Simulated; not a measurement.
**Cost and result for the band gap of ZnS**

**What was measured.** The band gap of ZnS (F-43m) is reported as 3.85 eV at 19 K (arxiv:0911.5022). The runs below try to reproduce it.

```cif
data_structure
_symmetry_space_group_name_H-M 'F-43m'
_symmetry_Int_Tables_number 216
_cell_length_a 5.4040
_cell_length_b 5.4040
_cell_length_c 5.4040
_cell_angle_alpha 90.000
_cell_angle_beta 90.000
_cell_angle_gamma 90.000
_cell_volume 157.81
loop_
_atom_site_label
_atom_site_type_symbol
_atom_site_symmetry_multiplicity
_atom_site_Wyckoff_symbol
_atom_site_fract_x
_atom_site_fract_y
_atom_site_fract_z
_atom_site_occupancy
Zn1 Zn 4 c 0.25000 0.25000 0.25000 1
S1 S 4 a 0.00000 0.00000 0.00000 1
```

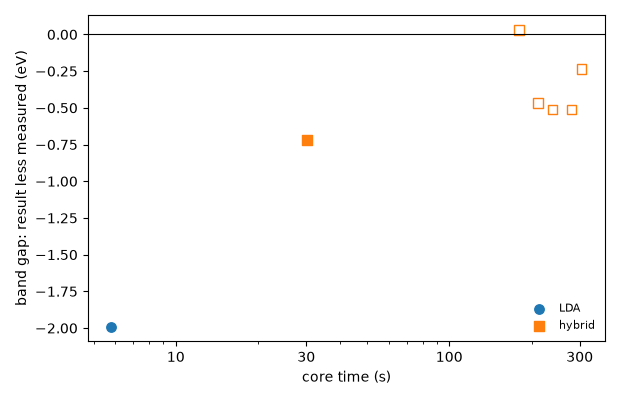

Miss against cost for the timed runs; open symbols mark coarse meshes.

| rung | level | program and potentials | cutoff (eV) | k mesh | task | core time | chip | band gap (eV) | miss (eV) | notes |
| --- | --- | --- | --- | --- | --- | --- | --- | --- | --- | --- |
| LDA | SVWN5 | unnamed code, built-in PAW | 420 | 9 × 9 × 9 | band structure | 5.8 s | Arm Neoverse V2 | 1.86 | -1.99 | potentials made for PBE, which the program adapts in part |
| hybrid | HSE03 | unnamed code, built-in PAW | 420 | 6 × 6 × 6 | single point | 30 s | Arm Neoverse V1 | 3.13 | -0.72 | potentials made for PBE, which the program adapts in part |
| hybrid | HISS | unnamed code, built-in PAW | 420 | 5 × 5 × 5 | band structure | 3 min | INTEL XEON PLATINUM 8581C Emerald Rapids | 3.88 | +0.03 | coarse mesh; potentials made for PBE, which the program adapts in part |
| hybrid | PBE-EpsX | unnamed code, built-in PAW | 420 | 5 × 5 × 5 | band structure | 3.5 min | Arm Neoverse V1 | 3.38 | -0.47 | coarse mesh; potentials made for PBE, which the program adapts in part; exact-exchange share 1/ε∞ |
| hybrid | r2SCANh | unnamed code, built-in PAW | 500 | 5 × 5 × 5 | band structure | 4 min | Arm Neoverse V2 | 3.34 | -0.51 | coarse mesh; potentials made for PBE, which the program adapts in part |
| hybrid | HSE06 | unnamed code, built-in PAW | 420 | 5 × 5 × 5 | band structure | 4.7 min | Intel Xeon | 3.34 | -0.51 | coarse mesh; potentials made for PBE, which the program adapts in part |
| hybrid | B3LYP | unnamed code, built-in PAW | 420 | 5 × 5 × 5 | band structure | 5.1 min | Intel Xeon | 3.62 | -0.23 | coarse mesh; potentials made for PBE, which the program adapts in part |

Times are single runs on shared hosts and different chips, so they are rough; meshes, cutoffs and the tasks' sizes weigh on the time. All rows: no spin polarisation. Gaps are the least found on the k mesh or the band path, and a mesh can miss the band edges. The cell comes from a database and isn't always the measured one. Meshes differ between rows, which moves values too. All levels ran on this one cell, unrelaxed unless noted. Meshes are those of the run's cell of 2 atoms unless a note names another. Misses use the values as printed. Runs on faulty files, with rough fits or with known faults for this quantity aren't shown. No row holds spin-orbit coupling.

By rung: LDA 1.86; hybrid 3.13; hybrid on coarse meshes 3.34 to 3.88 (eV). Measured: 3.85 eV at 19 K (arxiv:0911.5022). Closest, coarse meshes and atomic bases left aside, is HSE03 (-0.72 eV). LDA and GGA gaps fall short mostly because these functionals lack the derivative discontinuity; the runs are for a static lattice, while measurements hold temperature and zero-point motion.
